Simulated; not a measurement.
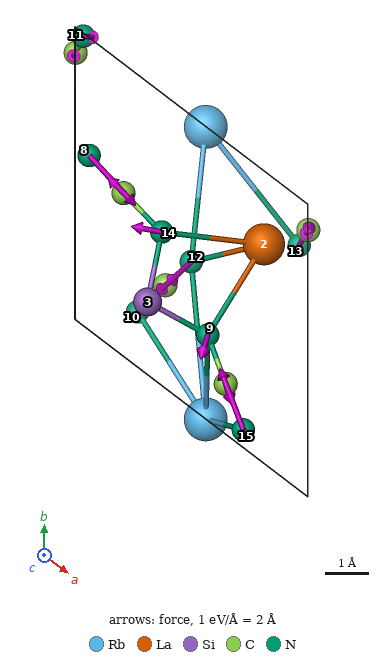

Starting geometry of a crystal of RbLaSiC$_{4}$N$_{8}$ (built on the database structure type) with the computed forces as purple arrows. Style: ball-and-stick. Shown: the cell of the calculation (origin shifted), along the c axis.

The calculation used DFT, r2SCAN, plane waves, PAW.

The input:
```yaml
crystal:
  lattice:
    - [-4.3261599031, 4.3261599031, 3.4874014616]
    - [4.3261599031, -4.3261599031, 3.4874014616]
    - [4.3261599031, 4.3261599031, -3.4874014616]
  atoms:
    - { symbol: Rb, position: [0.5, 0.5, 0.0] }
    - { symbol: La, position: [0.75, 0.25, 0.5] }
    - { symbol: Si, position: [0.25, 0.75, 0.5] }
    - { symbol: C, position: [0.9408711407, 0.4142786092, 0.0874615238] }
    - { symbol: C, position: [0.5857213908, 0.6731829146, 0.5265925315] }
    - { symbol: C, position: [0.1465903831, 0.0591288593, 0.4734074685] }
    - { symbol: C, position: [0.3268170854, 0.8534096169, 0.9125384762] }
    - { symbol: "N", position: [0.9987871331, 0.0983155353, 0.4366456165] }
    - { symbol: "N", position: [0.5087124782, 0.7937004551, 0.4829466986] }
    - { symbol: "N", position: [0.2062995449, 0.6892462434, 0.715012023] }
    - { symbol: "N", position: [0.9742342204, 0.4912875218, 0.284987977] }
    - { symbol: "N", position: [0.4378584835, 0.0012128669, 0.0995284023] }
    - { symbol: "N", position: [0.9016844647, 0.3383300812, 0.9004715977] }
    - { symbol: "N", position: [0.3107537566, 0.0257657796, 0.5170533014] }
    - { symbol: "N", position: [0.6616699188, 0.5621415165, 0.5633543835] }
kpoints:
  mp_grid: { grid: [4, 4, 4] }
hamiltonian:
  xc: r2scan
scf:
  occupations: { method: fermi_dirac, width: 0.02 }
relax:
  f_tol: 0.005
  cell: {}
output:
  write_density: true
  write_potential: true
  elf: true
  volumetric_format: npy
```

Question: Is this structure relaxed? If not, where do the atoms go?

Answer: It isn't relaxed: the largest force vector, on N atoms, is 0.81 eV/Å. The final displacements have little in common with the starting forces (cosine between the two patterns −0.08). Over 9 accepted moves (10 points after the start) the energy falls by 4.2 meV per atom. The largest force component goes from 0.66 to 0.0017 eV/Å. The pressure goes from −2.57 to 0.00 GPa. At 1 point the geometry stayed and the basis and grid were re-selected for the new cell (energy shift of 0.2 meV per atom at most each time). The largest moves relative to the cell, 0.15 Å, are those of N8, N12, N13 and N15. N12 goes along [−2 1 0]. Largest moves by element: N 0.15 Å, C 0.05 Å. La and Si and Rb stay in place. Cell: a = b = c 7.042 → 6.932 Å (−1.6 %). Volume −4.6 %. Among the contacts that change: Rb1–N12 3.579 → 3.429 Å, Rb1–N10 3.488 → 3.378 Å, Rb1–N12 (another image) 3.695 → 3.768 Å, La2–N10 2.715 → 2.689 Å. Among the angles between lasting bonds that change: La2–N8–C6 160.4° → 152.1°, Rb1–N10–C7 75.3° → 79.5°, Rb1–N8–C6 96.5° → 99.5°. The space group stays I-4 (No. 82). The run took 84 s on 1 × NVIDIA H100 80GB HBM3 with 2 threads of AMD EPYC 7R13 Processor (Zen 3) (shared host), peak memory 1.6 GiB.
